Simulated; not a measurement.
# CaO2 (I4/mmm): convergence with wavefunction cutoff

Aim: find how far wavefunction cutoff must go before the results for CaO2 settle, at r2SCAN. This setting moves, with any that are tied to it; all else stays.

Everything below comes from runs of the program. Logs are shortened: lines on timing, memory, paths and dates and some standing lists are left out, and cuts for length are marked.

## (1) The structure

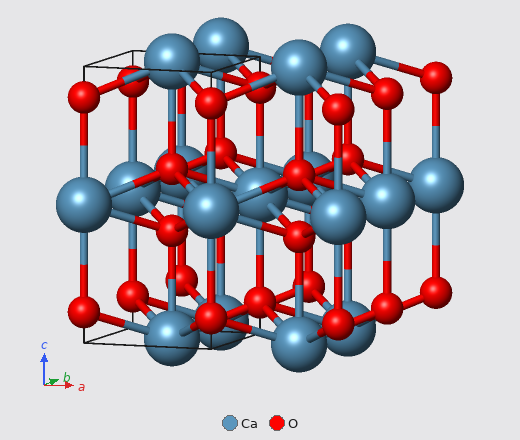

The structure, seen slightly off an axis (calcium blue, oxygen red).

The cell comes from a database or a generator and needn't be the stable form of this composition.

## (2) With wavefunction cutoff 200 eV

input.yaml

```yaml
crystal:
  lattice:
    - [-1.6401221511, 1.6401221511, 3.35756846]
    - [1.6401221511, -1.6401221511, 3.35756846]
    - [1.6401221511, 1.6401221511, -3.35756846]
  atoms:
    - { symbol: Ca, position: [0.5, 0.5, 0.0] }
    - { symbol: O, position: [0.11204902, 0.11204902, 0.0] }
    - { symbol: O, position: [0.88795098, 0.88795098, 0.0] }
hamiltonian:
  xc: r2scan
  pseudopotentials: { kind: paw }
kpoints:
  mp_grid: { grid: [10, 10, 10] }
scf:
  occupations: { method: methfessel_paxton, width: 0.1 }
output:
  forces: true
  stress: true
  eigenvalues: true
basis:
  ecutwfc: "200 eV"
```

Potentials or basis: built-in PAW.

Run with:

```sh
$ dft run input.yaml --threads 2 --pin off --max-ram 5632MiB --backend cpu --events-out ev --progress --plain --runs-dir out
```

What it wrote:

```text
Warning: basis.ecutwfc = 200 eV is below the records' recommended 500 eV, and the density's cutoff is lower with it unless basis.ecutrho_ratio is high enough to keep the records' density cutoff: compare with a run at a higher cutoff
Warning: RAYON_NUM_THREADS=2 ignored (pool sized by the plan → 2); use --threads N
Engine: dft, x86_64-unknown-linux-gnu
Pseudopotentials: kind: paw
Pseudopotential: Ca, paw, valence charge 10, recommended cutoff 500 eV (meta_gga), Ca.paw
Pseudopotential: O, paw, valence charge 6, recommended cutoff 500 eV (meta_gga), O.paw
Functional definition: r2SCAN
  parameter k0 = 0.174
  parameter k1 = 0.065
  parameter a1 = 4.9479
  exchange = r2scan_x(k0 = k0, k1 = k1, a1 = a1)
  correlation = r2scan_c
Crystal: 3 atoms, lattice volume = 36.127 Å³
Basis set: ecut = 200 eV, 235 PW (Γ), exchange–correlation on 80×80×80 points (64 copies of the dense FFT grid, shifted against one another)
Bands: 15, of which v1, the nominal top of the filled ones, is band 11 counted from 1 (10 counted from 0)
Symmetry: 16 space group operations
Space group: I4/mmm (ITA 139), of the structure as read, at distance tolerance 3.3e-5 Å
k-points: 102 of 1000
Non-local potential: Ca, projectors of the file, l = 0: 3, l = 1: 2, l = 2: 2
Non-local potential: O, projectors of the file, l = 0: 2, l = 1: 2, l = 2: 1
PAW form: soft (Blöchl's): semilocal exchange-correlation on the pseudo side does not see the compensation charge
PAW frozen core: Ca, regenerated for the run's functional (the file was generated under x = pbe(κ = 0.804, μ = 0.2195149727645171), c = pbe(β = 0.06672455060314922))
PAW frozen core: O, regenerated for the run's functional (the file was generated under x = pbe(κ = 0.804, μ = 0.2195149727645171), c = pbe(β = 0.06672455060314922))
PAW one-centre angular grid: Ca, 302 points (default); XC on 160 Gauss nodes
[... 11 lines left out ...]
SCF iter   7: F=-2945.539564 eV  HF=-2945.539564 eV  |F-HF|=1.60e-8  |Δ(HF+E_count)|=   6.39e-8  S|Δr|=    0.00e0  Δρ=8.18e-6  dr2=2.29e-8  dr2_τ=1.55e-9  ethr=4.55e-10  ⟨swp⟩=5.4  Hψ=7435  notcnv=0
SCF 1 converged in 7 iterations: F = -2945.539564 eV  dr2 = 2.29e-8
SCF converged after 7 iterations
Stability not checked: this state was not tested for a lower state beside it, because cold or Methfessel-Paxton smearing, or corrected tetrahedra, fill the levels in a way that the test cannot read (fill_not_monotonic; see scf.lower_state_search)
Free energy (F): -2945.539564 eV
Harris-Foulkes:  -2945.539564 eV  (|F-HF|=1.60e-8)
Internal energy: -2945.539564 eV  (E = F + TS)
E sigma→0 (E₀):  -2945.539564 eV
Fermi energy:    9.534241 eV
Step filling:    the computed levels leave a gap of 3.4044 eV = 34.0 smearing widths at the electron count; against every level under it full and every level over it empty, smearing changes F+E_penalty+E_count by +1.64e-127 meV and its σ→0 estimate by -2.36e-125 meV
--- Per-component energies (eV) ---
  E_band       = -149.490454
  E_kinetic    = 658.343060
  E_local      = -1227.792122  (includes V_loc(G=0)·N_el)
  E_nonlocal   = 124.464947
  E_hartree    = 403.606962
  E_xc         = -293.965910
  E_vxc        = -421.166383  (∫ρ·V_xc dr)
  E_paw        = -1168.745520  (= ΣΔE_a)
  E_vpaw       = -117.399140  (= ΣTr[D̂ρ^β])
  E_aug_tail   = 0.038186  (compensation charges beyond the density's cutoff)
  E_vtau       = 26.803626  (kinetic-family band-sum trace: ∫τ·v_τ [+ j·A + Jᵃ·Aᵃ] dr)
  E_ewald      = -1441.204620
  E_core_change = -0.284547  (= ΣΔE_core)
  E_smearing   = 0.000000  (= −TS)
  E_closure    = 0.000000  (closes the sum)
  Σ components = -2945.539564   (vs F -2945.539564, Δ=0.00e0)
--- Forces (eV/Å), atoms counted from 1 ---
  atom   1  Ca     0.00000000     0.00000000    -0.00000000
  atom   2  O      0.00000000    -0.00000000     3.95435868
  atom   3  O     -0.00000000     0.00000000    -3.95435868
  max |Σ_I F_I| component: 8.88e-16 eV/Å
--- Stress (GPa, compression-positive) ---
       -1.436932      -0.000000      -0.000000
       -0.000000      -1.436932       0.000000
       -0.000000       0.000000      31.876034
  P = ⅓ Tr σ = 9.6674 GPa (96.674 kbar)
--- Band table (eV; the first three rows and the last of 102) ---
  k-point 0: bands = ["-33.2517", "-15.5977", "-13.2346", "-13.1460", "-13.1460", "-8.8777", "1.0335", "4.1061", "4.1061", "6.8276", "6.8276", "12.3160", "12.9687", "14.0281", "15.7032"]
  k-point 1: bands = ["-33.2386", "-15.7238", "-13.2148", "-13.1710", "-12.9608", "-8.9220", "1.0964", "3.7414", "4.0719", "6.6546", "6.7313", "12.8434", "13.0155", "14.6114", "15.7212"]
  k-point 2: bands = ["-33.2054", "-15.9007", "-13.2397", "-13.1995", "-12.7025", "-8.9936", "1.3093", "3.2585", "3.9347", "6.2671", "7.2546", "12.7761", "14.1930", "15.4723", "15.7027"]
  k-point 101: bands = ["-33.2587", "-15.4172", "-13.6982", "-13.1969", "-13.1969", "-9.1261", "2.4425", "3.6715", "3.6715", "7.3866", "7.3866", "11.2344", "11.6676", "14.8377", "15.8131"]
```

Wall time 3.1 s (2 threads of Intel Xeon at 2.50GHz (Skylake/Cascade Lake), shared host); peak memory 0.33 GiB.

Results:

| Quantity | Value |
| --- | --- |
| Free energy | -2945.5396 eV |
| Pressure | 9.7 GPa |
| Largest force | 3.954 eV/Å |
| Band gap on the k mesh | 3.40 eV, indirect (least direct gap 3.54 eV) |

## (3) With wavefunction cutoff 250 eV

input.yaml: that of step 2 with these lines changed.

```diff
@@ -21,2 +21,2 @@
 basis:
-  ecutwfc: "200 eV"
+  ecutwfc: "250 eV"
```

Potentials or basis: built-in PAW.

Run with:

```sh
$ dft run input.yaml --threads 2 --pin off --max-ram 5632MiB --backend cpu --events-out ev --progress --plain --runs-dir out
```

It took 4 s on 2 threads of Intel Xeon at 2.50GHz (Skylake/Cascade Lake), shared host; peak memory 0.36 GiB.

What came out:

* Free energy: -2956.2678 eV
* Pressure: 3.7 GPa
* Largest force: 0.987 eV/Å
* Band gap on the k mesh: 3.19 eV, indirect (least direct gap 3.34 eV)

## (4) With wavefunction cutoff 300 eV

input.yaml: that of step 3 with these lines changed.

```diff
@@ -21,2 +21,2 @@
 basis:
-  ecutwfc: "250 eV"
+  ecutwfc: "300 eV"
```

Run with:

```sh
$ dft run input.yaml --threads 2 --pin off --max-ram 5632MiB --backend cpu --events-out ev --progress --plain --runs-dir out
```

Wall time 4 s (2 threads of Intel Xeon at 2.50GHz (Skylake/Cascade Lake), shared host); peak memory 0.38 GiB.

What came out:

```
Free energy            : -2959.0793 eV
Pressure               : -0.7 GPa
Largest force          : 0.192 eV/Å
Band gap on the k mesh : 3.53 eV, indirect (least direct gap 3.64 eV)
```

## (5) With wavefunction cutoff 350 eV

input.yaml: that of step 4 with these lines changed.

```diff
@@ -21,2 +21,2 @@
 basis:
-  ecutwfc: "300 eV"
+  ecutwfc: "350 eV"
```

Run with:

```sh
$ dft run input.yaml --threads 2 --pin off --max-ram 5632MiB --backend cpu --events-out ev --progress --plain --runs-dir out
```

It took 4.4 s on 2 threads of Intel Xeon at 2.50GHz (Skylake/Cascade Lake), shared host; peak memory 0.4 GiB.

What came out:

```yaml
Free_energy: -2959.7222 eV
Pressure: -1.3 GPa
Largest_force: 0.283 eV/Å
Band_gap_on_the_k_mesh: 3.55 eV, indirect (least direct gap 3.68 eV)
```

## (6) With wavefunction cutoff 400 eV

input.yaml: that of step 5 with these lines changed.

```diff
@@ -21,2 +21,2 @@
 basis:
-  ecutwfc: "350 eV"
+  ecutwfc: "400 eV"
```

Potentials or basis: built-in PAW.

Run with:

```sh
$ dft run input.yaml --threads 2 --pin off --max-ram 5632MiB --backend cpu --events-out ev --progress --plain --runs-dir out
```

Run time: 5.4 s. Hardware: 2 threads of Intel Xeon at 2.50GHz (Skylake/Cascade Lake), shared host; peak memory 0.43 GiB.

Results (log left out):

* Free energy: -2959.8570 eV
* Pressure: -1.2 GPa
* Largest force: 0.263 eV/Å
* Band gap on the k mesh: 3.56 eV, indirect (least direct gap 3.69 eV)

## (7) With wavefunction cutoff 450 eV

input.yaml: that of step 6 with these lines changed.

```diff
@@ -21,2 +21,2 @@
 basis:
-  ecutwfc: "400 eV"
+  ecutwfc: "450 eV"
```

Run with:

```sh
$ dft run input.yaml --threads 2 --pin off --max-ram 5632MiB --backend cpu --events-out ev --progress --plain --runs-dir out
```

Wall time 5.7 s (2 threads of Intel Xeon at 2.50GHz (Skylake/Cascade Lake), shared host); peak memory 0.47 GiB.

Results (log left out):

| Quantity | Value |
| --- | --- |
| Free energy | -2959.8767 eV |
| Pressure | -1.1 GPa |
| Largest force | 0.258 eV/Å |
| Band gap on the k mesh | 3.56 eV, indirect (least direct gap 3.69 eV) |

## (8) With wavefunction cutoff 500 eV

input.yaml: that of step 7 with these lines changed.

```diff
@@ -21,2 +21,2 @@
 basis:
-  ecutwfc: "450 eV"
+  ecutwfc: "500 eV"
```

Run with:

```sh
$ dft run input.yaml --threads 2 --pin off --max-ram 5632MiB --backend cpu --events-out ev --progress --plain --runs-dir out
```

Wall time 7.1 s (2 threads of Intel Xeon at 2.50GHz (Skylake/Cascade Lake), shared host); peak memory 0.48 GiB.

It converged, with:

| Quantity | Value |
| --- | --- |
| Free energy | -2959.8799 eV |
| Pressure | -1.1 GPa |
| Largest force | 0.258 eV/Å |
| Band gap on the k mesh | 3.56 eV, indirect (least direct gap 3.69 eV) |

## (9) With wavefunction cutoff 600 eV

input.yaml: that of step 8 with these lines changed.

```diff
@@ -21,2 +21,2 @@
 basis:
-  ecutwfc: "500 eV"
+  ecutwfc: "600 eV"
```

Potentials or basis: built-in PAW.

Run with:

```sh
$ dft run input.yaml --threads 2 --pin off --max-ram 5632MiB --backend cpu --events-out ev --progress --plain --runs-dir out
```

Run time: 8.5 s. Hardware: 2 threads of Intel Xeon at 2.50GHz (Skylake/Cascade Lake), shared host; peak memory 0.59 GiB.

The run converged. Its results:

* Free energy: -2959.8864 eV
* Pressure: -1.1 GPa
* Largest force: 0.264 eV/Å
* Band gap on the k mesh: 3.56 eV, indirect (least direct gap 3.69 eV)

## (10) With wavefunction cutoff 800 eV

input.yaml: that of step 9 with these lines changed.

```diff
@@ -21,2 +21,2 @@
 basis:
-  ecutwfc: "600 eV"
+  ecutwfc: "800 eV"
```

Run with:

```sh
$ dft run input.yaml --threads 2 --pin off --max-ram 5632MiB --backend cpu --events-out ev --progress --plain --runs-dir out
```

Wall time 12 s (2 threads of Intel Xeon at 2.50GHz (Skylake/Cascade Lake), shared host); peak memory 0.71 GiB.

It converged, with:

| Property | Result |
| --- | --- |
| Free energy | -2959.8903 eV |
| Pressure | -1.2 GPa |
| Largest force | 0.268 eV/Å |
| Band gap on the k mesh | 3.56 eV, indirect (least direct gap 3.69 eV) |

## (11) The series at a glance

| wavefunction cutoff | energy less the tightest run, at zero smearing (meV/atom) | pressure (GPa) | largest force (eV/Å) | gap on the mesh (eV) | SCF cycles | CPU time (s) | peak memory (GiB) |
| --- | --- | --- | --- | --- | --- | --- | --- |
| 200 eV | 4783.59 | 9.67 | 3.954 | 3.404 | 7 | 5.5 | 0.33 |
| 250 eV | 1207.51 | 3.71 | 0.987 | 3.187 | 7 | 7.3 | 0.36 |
| 300 eV | 270.35 | -0.69 | 0.192 | 3.528 | 6 | 7.2 | 0.38 |
| 350 eV | 56.05 | -1.31 | 0.283 | 3.550 | 6 | 8.1 | 0.4 |
| 400 eV | 11.11 | -1.16 | 0.263 | 3.559 | 6 | 10 | 0.43 |
| 450 eV | 4.56 | -1.13 | 0.258 | 3.560 | 6 | 11 | 0.47 |
| 500 eV | 3.48 | -1.13 | 0.258 | 3.560 | 6 | 13 | 0.48 |
| 600 eV | 1.32 | -1.15 | 0.264 | 3.560 | 6 | 16 | 0.59 |
| 800 eV | 0.00 | -1.16 | 0.268 | 3.559 | 6 | 24 | 0.71 |

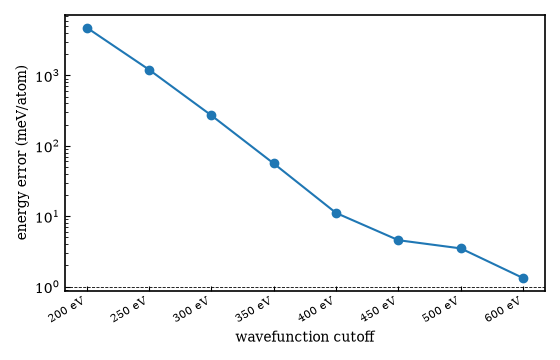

Size of the energy error against the tightest run, which is left out; errors under 0.01 meV/atom are drawn at 0.01, and the dashed line marks 1 meV/atom.

Against the tightest run, the pressure stays within 0.1 GPa from 400 eV on; the largest force stays within 0.005 eV/Å from 600 eV on; the gap on the mesh stays within 0.01 eV from 350 eV on. Not settled before the last step: the energy (to 1 meV/atom). The tightest run that finished is the yardstick and may itself not be fully converged.
